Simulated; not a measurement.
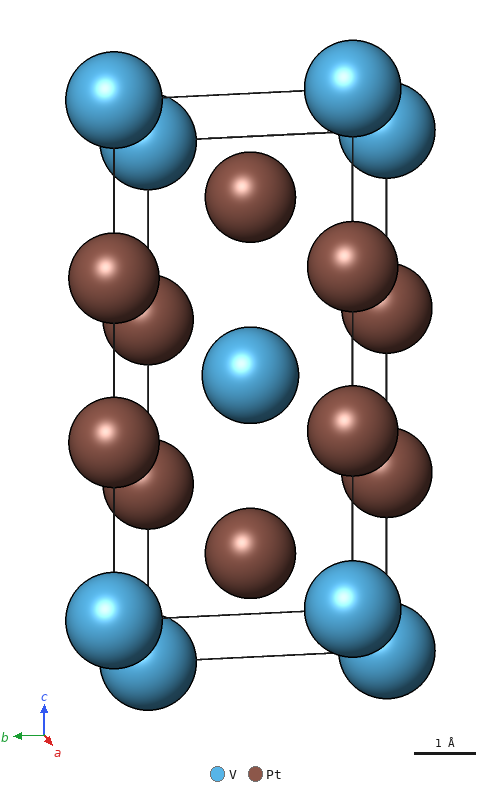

An orthographic spheres-only view of the structure, from a general direction. The edges of the conventional unit cell are marked. Cell: a = 2.884 Å, b = 4.024 Å, c = 8.870 Å, α = 90.00°, β = 90.00°, γ = 90.00°.

The formula is VPt$_{2}$. It belongs to space group Immm (No. 71) and has a body-centred orthorhombic lattice. The cell comprises 2 formula units: 2 V, 4 Pt. The neighbours of V are ten Pt and two V in a distorted cuboctahedral arrangement (about 2.8 to 3.0 Å to Pt, 2.9 Å to V). Each Pt atom is coordinated by seven Pt and five V in a distorted cuboctahedral arrangement (about 2.8 to 3.0 Å to Pt, 2.8 to 3.0 Å to V).

Starting structure: a structure as deposited in the Crystallography Open Database. Later steps of the study changed the cell or its atoms. The atoms were relaxed in a fixed cell with the program, DFT r2SCAN, scalar-relativistic, plane waves, PAW.

At this level of theory the run's own cell isn't at rest (stretched, at -30 GPa), so its distances can differ from those at equilibrium, the more so the softer the solid.

Time and hardware: the r2SCAN relaxation behind this (6 atoms in its input) took 2 min of wall time on one thread of AMD EPYC 9R45 (Zen 5), with a peak memory of 1.5 GiB. The host was shared, so the time is rough. The program was a development build.
